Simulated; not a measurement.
Cell and atoms:

```
CELL_PARAMETERS angstrom
3.71945 0.00000 0.00000
0.00000 3.71945 0.00000
0.00000 0.00000 3.71945
ATOMIC_POSITIONS crystal
Cu 0.00000 0.50000 0.50000
Cu 0.50000 0.00000 0.50000
Cu 0.50000 0.50000 0.00000
Pd 0.00000 0.00000 0.00000
```

> Interpret the file: composition, symmetry and coordination.

The stoichiometry is Cu$_{3}$Pd. The lattice is primitive cubic and the space group Pm-3m (No. 221). The arrangement is known as Cu₃Au (L1₂) type. In the cell are 3 Cu, 1 Pd, which makes 1 formula unit. Cu is coordinated by eight Cu and four Pd in a cuboctahedral arrangement (2.63 Å to Cu, 2.63 Å to Pd). Pd bonds to twelve Cu in a cuboctahedral arrangement at 2.63 Å. The bonds build a three-dimensional framework.

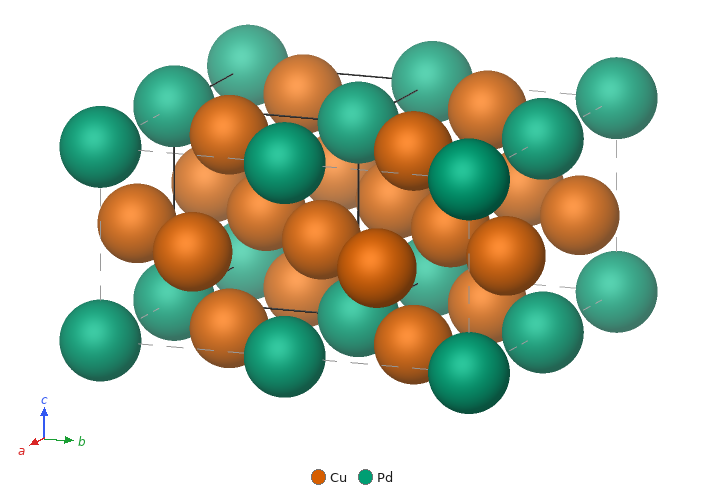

Structure drawing (spheres-only), viewed slightly off an axis. One conventional unit cell is drawn solid; the view covers 2×2×1 cells. Colours: copper orange, palladium teal.

The initial geometry was a structure as deposited in the Crystallography Open Database. The geometry was optimised with DFT PBE, scalar-relativistic, plane waves, PAW.

Timing: the PBE cell relaxation behind this (4 atoms in its input) took 18 s of wall time on one thread of Intel Xeon 6975P-C (Granite Rapids), with a peak memory of 0.49 GiB. Command: `dft run input.yaml --threads 1 --pin off --max-ram 2560MiB --backend cpu --events-out ev --progress --plain --runs-dir out`. The host was shared, so the time is rough. The program was a development build.
